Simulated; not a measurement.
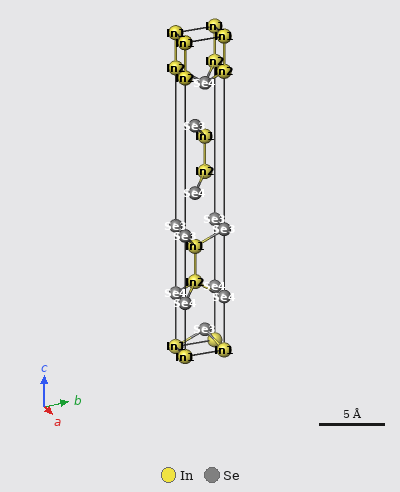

The structure (ball-and-stick view of the cell 3 times as large as that of the calculation, set on its symmetry axes, seen slightly off an axis; atoms are numbered from 1 in the order of the input). Near neighbours in the crystal (not all of them lie inside the picture): In has 1 In at 2.80 Å and 3 Se at 2.64 Å; Se has 3 In at 2.64 Å.

**Two runs on InSe**

System: InSe (R3m, 4 atoms in the cell).
Method of run 1: DFT, PBE, all-electron LAPW, scalar-relativistic, no spin polarisation.

The structure derives from an entry of the Crystallography Open Database. Text and figures count atoms from 1; the logs count them from 0 in places.

### Input file, run 1
```yaml
crystal:
  lattice:
    - [1.9999996503, 1.1547003365, 8.31667]
    - [-1.9999996503, 1.1547003365, 8.31667]
    - [0.0, -2.309400673, 8.31667]
  atoms:
    - { symbol: In, position: [0.0, 0.0, 0.0] }
    - { symbol: In, position: [0.1122, 0.1122, 0.1122] }
    - { symbol: Se, position: [0.6155, 0.6155, 0.6155] }
    - { symbol: Se, position: [0.83, 0.83, 0.83] }
kpoints:
  mp_grid: { grid: [7, 7, 7] }
scf:
  occupations: { method: gaussian, width: 0.2 }
hamiltonian:
  xc: pbe
  pseudopotentials: { kind: all_electron, lapw: { basis_error: 0.001 } }
output:
  forces: true
  stress: true
  eigenvalues: true
```

Launched with:
```bash
dft run input.yaml --threads 1 --pin off --max-ram 4096MiB --backend cpu --events-out ev --progress --plain --runs-dir out
```

Hardware: 1 thread of Intel Xeon @ 2.70GHz, 189 GiB of memory available, shared host.

### Output, shortened to warnings, some set-up lines, iterations and results (run 1)
```
Basis set: ecut = 271.65664868802185 eV, 1181 PW (Γ), FFT grids on a1−a3, a2−a3, a3, exchange–correlation at level 2
Symmetry: 6 space group operations
k-points: 44 of 343 (time reversal used)
Initial density: superposition of atomic densities (chi_scale 0.1, normalization cell, long waves 29 % of neutral atoms (reshape's long-wave potential 1.29 eV rms, cloud 2.62 Å wide))
[...]
SCF iter   1: F=—  HF=-452345.721598 eV  |F-HF|=—  |Δ(HF+E_count)|=         —  Δρ=2.57e-2  dr2=1.62e0  ethr=1.80e-3  ⟨swp⟩=2.0  Hψ=15033  notcnv=0
SCF iter   2: F=—  HF=-452345.306931 eV  |F-HF|=—  |Δ(HF+E_count)|=   4.15e-1  Δρ=1.18e-2  dr2=2.53e-1  ethr=1.80e-3  ⟨swp⟩=2.0  Hψ=7178  notcnv=0
SCF iter   3: F=—  HF=-452345.278802 eV  |F-HF|=—  |Δ(HF+E_count)|=   2.81e-2  Δρ=6.80e-3  dr2=8.39e-2  ethr=2.82e-4  ⟨swp⟩=2.0  Hψ=6865  notcnv=0
SCF iter   4: F=—  HF=-452345.279016 eV  |F-HF|=—  |Δ(HF+E_count)|=         —  Δρ=1.30e-3  dr2=4.39e-3  ethr=4.89e-6  ⟨swp⟩=2.0  Hψ=11706  notcnv=0
SCF iter   5: F=—  HF=-452345.278879 eV  |F-HF|=—  |Δ(HF+E_count)|=   1.37e-4  Δρ=4.21e-4  dr2=3.69e-4  ethr=4.87e-6  ⟨swp⟩=2.7  Hψ=6905  notcnv=0
SCF iter   6: F=—  HF=-452345.279136 eV  |F-HF|=—  |Δ(HF+E_count)|=   2.57e-4  Δρ=1.93e-4  dr2=6.56e-5  ethr=4.10e-7  ⟨swp⟩=3.0  Hψ=7114  notcnv=0
SCF iter   7: F=—  HF=-452345.279246 eV  |F-HF|=—  |Δ(HF+E_count)|=   1.10e-4  Δρ=6.90e-5  dr2=1.04e-5  ethr=7.29e-8  ⟨swp⟩=3.0  Hψ=7153  notcnv=0
SCF iter   8: F=—  HF=-452345.279256 eV  |F-HF|=—  |Δ(HF+E_count)|=   1.04e-5  Δρ=2.20e-5  dr2=9.41e-7  ethr=1.15e-8  ⟨swp⟩=3.0  Hψ=7225  notcnv=0
SCF iter   9: F=—  HF=-452345.279259 eV  |F-HF|=—  |Δ(HF+E_count)|=   2.15e-6  Δρ=8.12e-6  dr2=1.17e-7  ethr=1.05e-9  ⟨swp⟩=3.0  Hψ=7228  notcnv=0
SCF iter  10: F=-452345.279259 eV  HF=-452345.279259 eV  |F-HF|=5.88e-8  |Δ(HF+E_count)|=   1.13e-7  Δρ=4.37e-6  dr2=2.73e-8  ethr=1.30e-10  ⟨swp⟩=3.0  Hψ=7156  notcnv=0
SCF 1 converged in 10 iterations: F = -452345.279259 eV  dr2 = 2.73e-8
SCF converged after 10 iterations
Free energy (F): -452345.279259 eV
Harris-Foulkes:  -452345.279259 eV  (|F-HF|=5.88e-8)
Internal energy: -452345.279178 eV  (E = F + TS)
E sigma→0 (E₀):  -452345.279218 eV
Entropy (-TS):   -0.000081 eV (-0.020 meV/atom)
Fermi energy:    9.484832 eV
--- Per-component energies (eV) ---
  E_band       = -4452.320502
  E_kinetic    = 471366.558006
  E_xc         = -13498.521683
  E_electrostatic = -910213.315501  (all electrons and nuclei)
  E_smearing   = -0.000081  (= −TS)
  E_closure    = 0.000000  (closes the sum)
  E_atoms      = -452331.196338  (free atoms, spherical and without spin; not in F)
  Σ components = -452345.279259   (vs F -452345.279259, Δ=0.00e0)
  Basis errors (estimates in eV, not in F): energy 4.6e-4 per atom: plane waves 4.2e-4 (2.4e-4 summed), levels above the bands 0.0e0, relativity 4.9e-8, radial functions 3.9e-5, core shells 2.5e-7; eigenvalues (radial functions only) 1.1e-6; not estimated: angular momenta, meshes, grids; target …
--- Forces (eV/Å), atoms counted from 1 ---
  atom   1  In     0.00000000    -0.00000000     0.21626902
  atom   2  In     0.00000000     0.00000000    -0.21261394
  atom   3  Se     0.00000000     0.00000000    -0.16637825
  atom   4  Se     0.00000000     0.00000000     0.16271714
  max |Σ_I F_I| component: 6.03e-6 eV/Å
--- Stress (GPa, compression-positive) ---
        3.142812       0.000000       0.000000
        0.000000       3.142812      -0.000000
        0.000000      -0.000000       2.439231
  P = ⅓ Tr σ = 2.9083 GPa (29.083 kbar)
```

Run 2 used a changed input.

### The two runs side by side

| quantity | run 1 | run 2 |
| --- | --- | --- |
| outcome | converged | converged |
| free energy per atom (eV) | −113086.3198 | −113086.3198 |
| pressure (GPa) | 2.91 | 2.91 |
| largest force (eV/Å) | 0.216 | 0.216 |
| SCF iterations | 10 | 12 |
| irreducible k-points | 44 | 44 |
| plane waves at Γ | 1181 | 1181 |
| net moment of the cell (μB) | – | 0.00 |
| absolute moment of the cell (μB) | – | 0.00 |
| wall time (shared host) | 2 min | 3.8 min |

Which change of the input explains these differences?

The change (lines with − go, lines with + come):
```diff
+magnetization:
+  spin_polarized: true
```

The energy is the same within 0.01 meV per atom. With spin allowed, the absolute moment of the cell comes to 0.00 μB. No starting moments were typed, and other magnetic orders weren't tried. The SCF takes 12 iterations against 10. On the same kind of shared host run 2 took about 1.9 times as long.

### Output, shortened to warnings, some set-up lines, iterations and results (run 2)
```
Basis set: ecut = 271.65664868802185 eV, 1181 PW (Γ), FFT grids on a1−a3, a2−a3, a3, exchange–correlation at level 2
Symmetry: 6 space group operations
k-points: 44 of 343 (time reversal used)
Initial density: superposition of atomic densities (chi_scale 0.1, normalization cell, long waves 29 % of neutral atoms (reshape's long-wave potential 1.29 eV rms, cloud 2.62 Å wide))
[...]
SCF iter   1: F=—  HF=-452345.721597 eV  |F-HF|=—  |Δ(HF+E_count)|=         —  Δρ=1.29e-2 (↑1.29e-2 ↓1.29e-2)  dr2=1.62e0  dr2_m=0.00e0  M=0.000 μB ∫|m|=0.000 μB  β_m=0.30  …
SCF iter   2: F=—  HF=-452344.284276 eV  |F-HF|=—  |Δ(HF+E_count)|=    1.44e0  Δρ=9.57e-3 (↑9.57e-3 ↓7.57e-3)  dr2=3.61e-1  dr2_m=2.57e-2  M=0.877 μB ∫|m|=0.877 μB  …
SCF iter   3: F=—  HF=-452345.337058 eV  |F-HF|=—  |Δ(HF+E_count)|=         —  Δρ=1.09e-2 (↑8.27e-3 ↓1.09e-2)  dr2=5.38e-1  dr2_m=2.41e-2  M=0.001 μB ∫|m|=0.075 μB  β_m=0.30  …
SCF iter   4: F=—  HF=-452345.311947 eV  |F-HF|=—  |Δ(HF+E_count)|=         —  Δρ=5.99e-3 (↑5.99e-3 ↓5.99e-3)  dr2=2.56e-1  dr2_m=1.79e-9  M=-0.000 μB ∫|m|=0.000 μB  β_m=0.30 …
SCF iter   5: F=—  HF=-452345.288674 eV  |F-HF|=—  |Δ(HF+E_count)|=   2.33e-2  Δρ=4.44e-3 (↑4.44e-3 ↓4.44e-3)  dr2=1.40e-1  dr2_m=1.87e-10  M=0.000 μB ∫|m|=0.000 μB  β_m=0.65 …
SCF iter   6: F=—  HF=-452345.277756 eV  |F-HF|=—  |Δ(HF+E_count)|=         —  Δρ=8.84e-4 (↑8.84e-4 ↓8.84e-4)  dr2=8.55e-3  dr2_m=1.64e-9  M=-0.000 μB ∫|m|=0.000 μB  β_m=0.68 …
SCF iter   7: F=—  HF=-452345.278712 eV  |F-HF|=—  |Δ(HF+E_count)|=   9.56e-4  Δρ=2.79e-4 (↑2.78e-4 ↓2.79e-4)  dr2=7.25e-4  dr2_m=5.79e-10  M=-0.000 μB ∫|m|=0.000 μB  …
SCF iter   8: F=—  HF=-452345.279129 eV  |F-HF|=—  |Δ(HF+E_count)|=   4.17e-4  Δρ=1.12e-4 (↑1.12e-4 ↓1.12e-4)  dr2=1.05e-4  dr2_m=8.57e-12  M=-0.000 μB ∫|m|=0.000 μB  …
SCF iter   9: F=—  HF=-452345.279217 eV  |F-HF|=—  |Δ(HF+E_count)|=   8.78e-5  Δρ=5.23e-5 (↑5.23e-5 ↓5.23e-5)  dr2=2.05e-5  dr2_m=1.17e-12  M=0.000 μB ∫|m|=0.000 μB  β_m=0.83 …
SCF iter  10: F=—  HF=-452345.279260 eV  |F-HF|=—  |Δ(HF+E_count)|=   4.28e-5  Δρ=1.28e-5 (↑1.28e-5 ↓1.28e-5)  dr2=1.31e-6  dr2_m=2.68e-13  M=-0.000 μB ∫|m|=0.000 μB  …
SCF iter  11: F=—  HF=-452345.279261 eV  |F-HF|=—  |Δ(HF+E_count)|=   1.72e-6  Δρ=4.68e-6 (↑4.68e-6 ↓4.68e-6)  dr2=1.57e-7  dr2_m=1.02e-13  M=-0.000 μB ∫|m|=0.000 μB  …
SCF iter  12: F=-452345.279262 eV  HF=-452345.279262 eV  |F-HF|=4.87e-8  |Δ(HF+E_count)|=   3.28e-7  Δρ=2.09e-6 (↑2.09e-6 ↓2.09e-6)  dr2=2.78e-8  dr2_m=2.26e-14  M=-0.000 μB …
SCF 1 converged in 12 iterations: F = -452345.279262 eV  dr2 = 2.78e-8
SCF converged after 12 iterations
Magnetization: -0.0000 μB (45.0000 up, 45.0000 down)
Absolute magnetization: 0.0000 μB (∫|ρ↑−ρ↓|)
Spin contamination: 0.0000 ħ² per cell (⟨S²⟩ above its minimum at these occupations)
Per-site moments (μB) at R_I (Å): [(-2.625405670642067e-9, 1.3714077983018969), (-2.1835049324181455e-9, 1.3714077983018969), (-1.6161152416316327e-9, 1.2669512881026297), (-1.928516013549597e-9, 1.2669512881026297)]
Free energy (F): -452345.279262 eV
Harris-Foulkes:  -452345.279262 eV  (|F-HF|=4.87e-8)
Internal energy: -452345.279181 eV  (E = F + TS)
E sigma→0 (E₀):  -452345.279221 eV
Entropy (-TS):   -0.000081 eV (-0.020 meV/atom)
Fermi energy:    9.484830 eV
--- Per-component energies (eV) ---
  E_band       = -4452.325071
  E_kinetic    = 471366.588538
  E_xc         = -13498.523060
  E_electrostatic = -910213.344658  (all electrons and nuclei)
  E_smearing   = -0.000081  (= −TS)
  E_closure    = 0.000000  (closes the sum)
  E_atoms      = -452331.196338  (free atoms, spherical and without spin; not in F)
  Σ components = -452345.279262   (vs F -452345.279262, Δ=0.00e0)
  Basis errors (estimates in eV, not in F): energy 4.6e-4 per atom: plane waves 4.2e-4 (2.4e-4 summed), levels above the bands 0.0e0, relativity 4.9e-8, radial functions 3.9e-5, core shells 2.5e-7; eigenvalues (radial functions only) 1.1e-6; not estimated: angular momenta, meshes, grids; target …
--- Forces (eV/Å), atoms counted from 1 ---
  atom   1  In     0.00000000    -0.00000000     0.21623623
  atom   2  In     0.00000000     0.00000000    -0.21258138
  atom   3  Se     0.00000000    -0.00000000    -0.16638137
  atom   4  Se     0.00000000     0.00000000     0.16272135
  max |Σ_I F_I| component: 5.17e-6 eV/Å
--- Stress (GPa, compression-positive) ---
        3.142864       0.000000      -0.000000
        0.000000       3.142864      -0.000000
       -0.000000      -0.000000       2.439347
  P = ⅓ Tr σ = 2.9084 GPa (29.084 kbar)
```

For run 2: Warnings: spin is on but no starting moments are given.
